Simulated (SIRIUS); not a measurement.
The calculation's input:

```
{
  "control": {
    "processing_unit": "cpu",
    "std_evp_solver_name": "lapack",
    "gen_evp_solver_name": "lapack",
    "verbosity": 2,
    "print_forces": true,
    "ortho_rf": true,
    "use_second_variation": true,
    "rmt_max": 3.0,
    "num_bands_to_print": 24,
    "save_wf": true
  },
  "parameters": {
    "electronic_structure_method": "full_potential_lapwlo",
    "xc_functionals": ["XC_GGA_X_PBE_SOL", "XC_GGA_C_PBE_SOL"],
    "core_relativity": "dirac",
    "valence_relativity": "iora",
    "num_fv_states": 26,
    "smearing": "fermi_dirac",
    "smearing_width": 0.0018374661,
    "pw_cutoff": 23,
    "gk_cutoff": 4.42,
    "lmax_apw": 10,
    "lmax_rho": 8,
    "lmax_pot": 8,
    "num_mag_dims": 1,
    "auto_rmt": 0,
    "ngridk": [9, 9, 9],
    "shiftk": [0, 0, 0],
    "num_dft_iter": 80,
    "energy_tol": 1e-07,
    "density_tol": 1e-05,
    "use_symmetry": true
  },
  "settings": {"tol_ne": 1e-10},
  "iterative_solver": {"type": "exact"},
  "mixer": {"type": "anderson", "beta": 0.4, "max_history": 8},
  "unit_cell": {
    "lattice_vectors": [[0.0, 4.6741684414, 4.6741684414], [4.6741684414, 0.0, 4.6741684414], [4.6741684414, 4.6741684414, 0.0]],
    "atom_types": ["Mn", "S"],
    "atom_files": {"Mn": "Mn.json", "S": "S.json"},
    "atoms": {"Mn": [[0.0, 0.0, 0.0, 0.0, 0.0, 4.0]], "S": [[0.75, 0.75, 0.75, 0.0, 0.0, 0.0]]}
  }
}
```

Run with:

```sh
OMP_NUM_THREADS=1 sirius.scf --input=sirius_start.json --output=start.json
OMP_NUM_THREADS=1 sirius.scf --input=sirius.json --output=output.json --task=1
```

Below, planes, directions and counts refer to the conventional cell (a = 4.95 Å, b = 4.95 Å, c = 4.95 Å, α = 90.00°, β = 90.00°, γ = 90.00°).

Space group F-43m; a cell that goes back to a database of computed crystals (as listed there, or changed since), not necessarily the ambient phase; spin-polarised.

Theory: Kohn-Sham DFT of a periodic cell, PBEsol, all-electron FP-LAPW (SIRIUS).

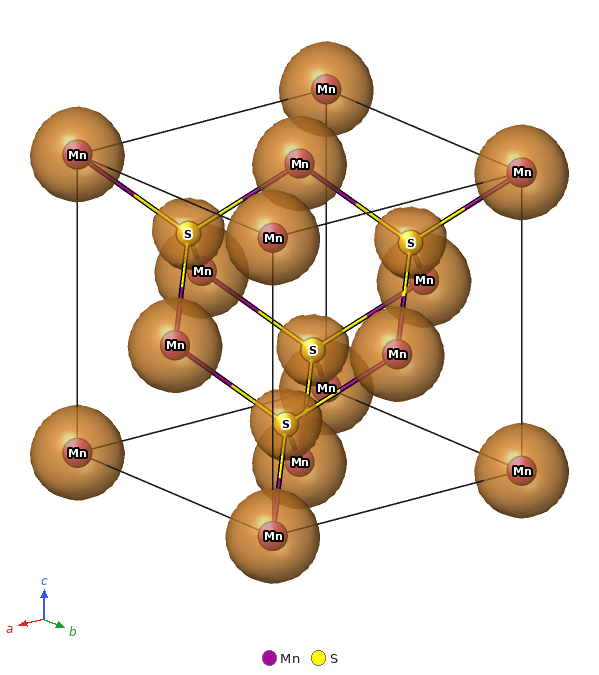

MnS. Isosurface of the electron density at 1.5 e/Å³ (orange), seen at an oblique angle. Sticks mark near contacts.

Which contacts does the surface bridge?

At this value the density breaks into separate islands. It bridges none of the near contacts. It is pinched off along the sampled Mn–S (2.14 Å) contacts. On the grid the lowest density along these lines, outside the cores, is 0.76 e/Å³ (Mn–S, 2.14 Å).

Cost: a run of the PBEsol single point behind this (2 atoms in its input) took 1.9 min of wall time on one thread of Arm Neoverse V1. The host was shared, so the time is rough.
